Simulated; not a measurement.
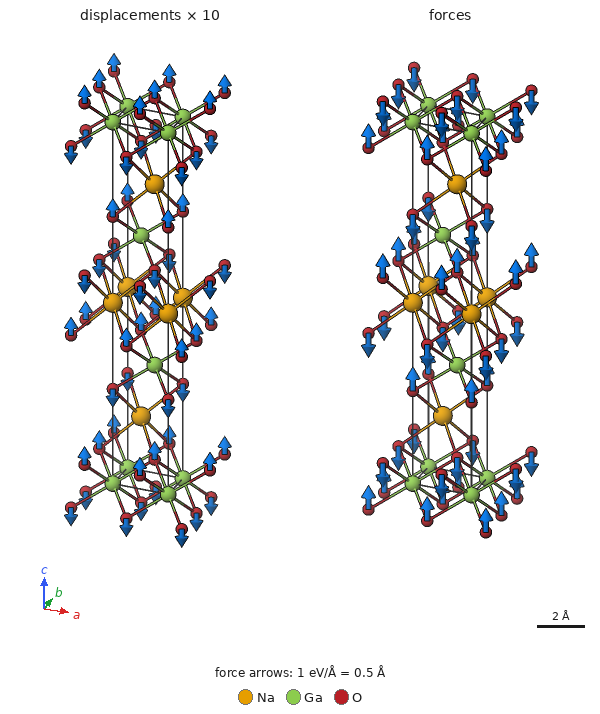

Left: a symmetric starting cell of NaGaO₂ (made from another compound by putting Ga in place of In), with blue arrows for the displacements applied to it (without the part that the change of the cell carries along). Right: the displaced structure with the computed forces. Besides, the cell is strained by 0.0 % along c and +6.0 % across it (volume +12.4 %). A ball-and-stick model of the conventional cell (3 times the calculation's cell), seen slightly off an axis. Lengths and directions refer to the drawn axes.

All numbers below come from DFT PBE, scalar-relativistic, plane waves, PAW. Settings: plane-wave cutoff 420 eV; k-point mesh 9 × 9 × 9; occupations gaussian; smearing width 0.02 eV; no spin polarisation.

> Describe the distortion and the response.

The O atoms are displaced by 0.08 Å relative to the cell. No relaxation follows. The starting cell wasn't computed here and needn't be at equilibrium, so pressure and forces aren't due to the change alone. The pressure is −19.1 GPa (not all of it need come from the change, since the unchanged cell can be under pressure at this level too). The principal stresses (compression positive) are −11.5 GPa along c and −22.9 GPa across it. The largest forces, 2.2 eV/Å, act on 2 O atoms of the calculation's cell. The forces point straight back along the displacements (cosine −1.00). Some distances before and after: Ga–O 2.148 → 2.285 Å, Na–O 2.362 → 2.398 Å. The space group stays R-3m (No. 166).

Timing: the PBE single point behind this (4 atoms in its input) needed 2.1 s of wall time on one thread (processor not recorded). The command was `dft run input.yaml --threads 1 --pin off --max-ram 1331MiB --backend cpu --events-out ev --progress --plain --runs-dir out`. The program was a development build.
